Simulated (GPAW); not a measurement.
System: MgO₂, space group Pa-3 (No. 205), 12 atoms in the cell.

```
Mg O
1.0
     4.82861    0.00000    0.00000
     0.00000    4.82861    0.00000
     0.00000    0.00000    4.82861
Mg O
4 8
Direct
  0.00000 0.00000 0.00000
  0.50000 0.00000 0.50000
  0.50000 0.50000 0.00000
  0.00000 0.50000 0.50000
  0.58942 0.91058 0.08942
  0.91058 0.08942 0.58942
  0.08942 0.58942 0.91058
  0.41058 0.41058 0.41058
  0.58942 0.58942 0.58942
  0.91058 0.41058 0.08942
  0.08942 0.91058 0.41058
  0.41058 0.08942 0.91058
```

Method: WC, PAW data sets generated in the run's folder for this functional, no spin polarisation, no spin-orbit coupling, 4×4×4 k mesh, 800 eV cutoff, Fermi-Dirac smearing of 0.05 eV (GPAW 26.7.0).

Predict the main features of the band structure. The path is Γ–X–M–Γ–R–X|M–R.

A wide-gap semiconductor or insulator. The gap along this path is 3.88 eV and indirect, from the valence-band top at Γ to the conduction-band bottom between Γ and R; the smallest direct gap is 4.01 eV, between Γ and X. At X the lowest conduction band lies only 0.08 eV higher. Two bands meet at the valence-band top at Γ: it is doubly degenerate (spin aside). The top valence band spans 0.6 eV and the lowest conduction band 0.6 eV. The direct gaps are 4.53 eV at Γ, 5.05 eV at R and 4.67 eV at M.

The k mesh is coarse. LDA, GGA and most meta-GGA functionals understate gaps. The cell is a database's computed one.

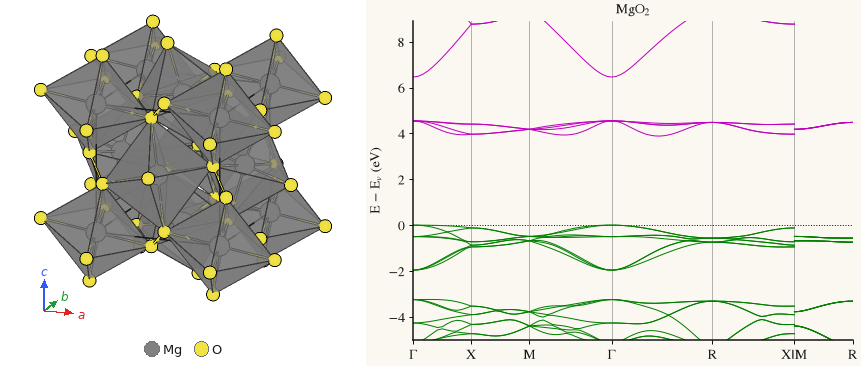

Band structure, beside the structure. Energies are counted from the top of the valence band.

Timing: the WC band structure behind this (12 atoms in its input) took 3.9 min on one thread of AMD EPYC 9R45 (Zen 5). The host was shared with other jobs, which can slow a run.
